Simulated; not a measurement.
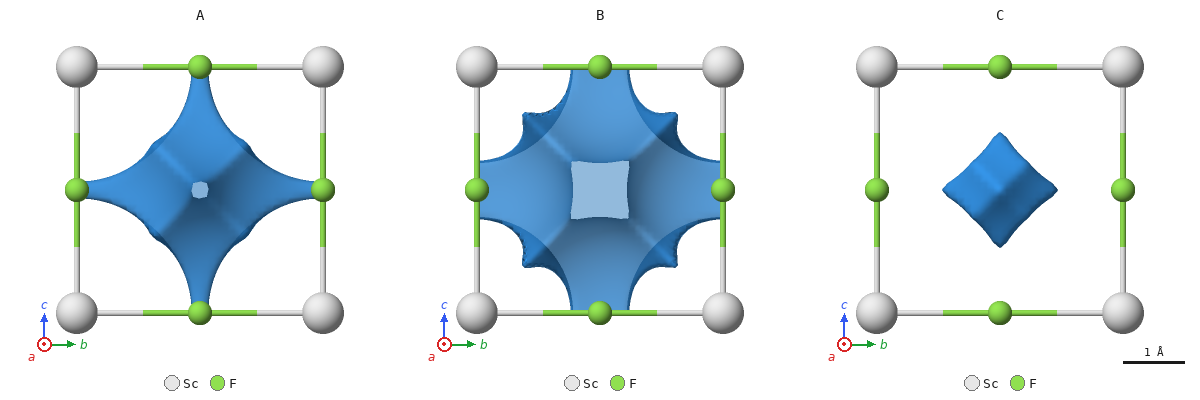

Three surfaces of the space that a probe's centre can reach in ScF3 (Pm-3m), computed for probe radii of 0.40, 0.70, 1.05 Å, in shuffled order. Pale faces close the region where the drawn box cuts it.

Atoms are hard spheres with Shannon crystal radii (six-coordinate where tabulated): Sc 0.89 Å, F 1.19 Å.

The cell is taken from coordinates from a relaxation with DFT PBE, scalar-relativistic, plane waves, PAW.

```
CELL_PARAMETERS angstrom
4.06248 0.00000 0.00000
0.00000 4.06248 0.00000
0.00000 0.00000 4.06248
ATOMIC_POSITIONS crystal
Sc 0.00000 0.00000 0.00000
F 0.50000 0.00000 0.00000
F 0.00000 0.50000 0.00000
F 0.00000 0.00000 0.50000
```

Which panel belongs to which radius, and what does each show?

Answer. B: 0.40 Å, a three-dimensional network, 27 % of the volume. A: 0.70 Å, a three-dimensional network, 11 % of the volume. C: 1.05 Å, isolated pockets that do not connect across cells, 2.4 % of the volume. The larger the probe, the smaller the space left to it.

Cost: a run of the PBE cell relaxation behind this (4 atoms in its input) took 9.5 s of wall time on 2 threads of Arm Neoverse N1. Launch command: `dft run input.yaml --threads 2 --pin off --max-ram 5120MiB --backend cpu --events-out ev --progress --plain --runs-dir out`. The host was shared, and the program was a development build.
